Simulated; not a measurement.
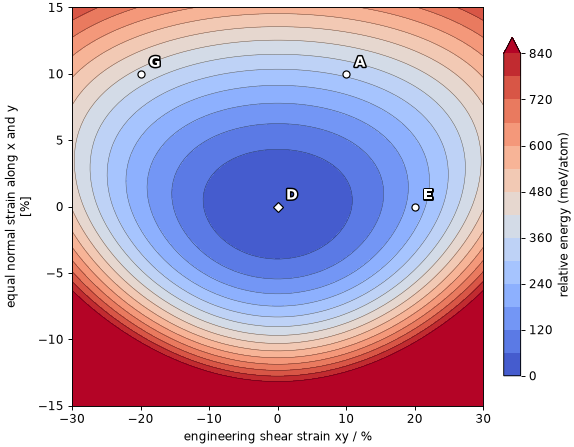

SiO₂ (P3_221, No. 154; 9 atoms in the cell). 
- The energy is mapped over two homogeneous strains (x along [1 0 0], y along [1 2 0], z along [0 0 1] of the conventional cell).
- Coordinates scanned: (1) engineering shear strain xy; (2) equal normal strain along x and y.
- Nothing is relaxed (fractional coordinates fixed).
- The scan uses a 7 × 7 grid; 28 points were computed and 21 follow by symmetry.
- Points are written as (first, second).
- Energies: meV/atom, counted from the lowest grid point.
- The calculation used an electronic-structure code, DFT LDA+D3(BJ), scalar-relativistic, plane waves, PAW. Settings: cutoff 520 eV, k-mesh 6×6×4 in the order of the run's cell vectors, gaussian smearing 0.05 eV, no spin polarisation.

In the figure: filled contours, one colour for all values above the top of the scale, lettered points. Between grid points the surface is interpolated.

### Is G the lowest point of the computed grid?

No. G lies 399 meV/atom above the lowest grid point, which is at (0 %, 0 %).

### What kind of point is each of A, D, G: minimum, saddle, maximum or slope?

A: on a slope; D: minimum; G: on a slope. (In these two coordinates alone; a stationary point may lie a little off the grid point.)

### Which space group has the cell at each letter?

A: P1; D: P3_221; E: P1; G: P1.

PAW datasets: the set soft_1.

The run behind this (9 atoms in its input) needed 14 min of wall time on 2 threads of Arm Neoverse N1. The command was `dft run input.yaml --threads 2 --pin off --max-ram 4096MiB --backend cpu --events-out ev --progress --plain --runs-dir out`. The host was shared, so the time is rough. The program was a development build.
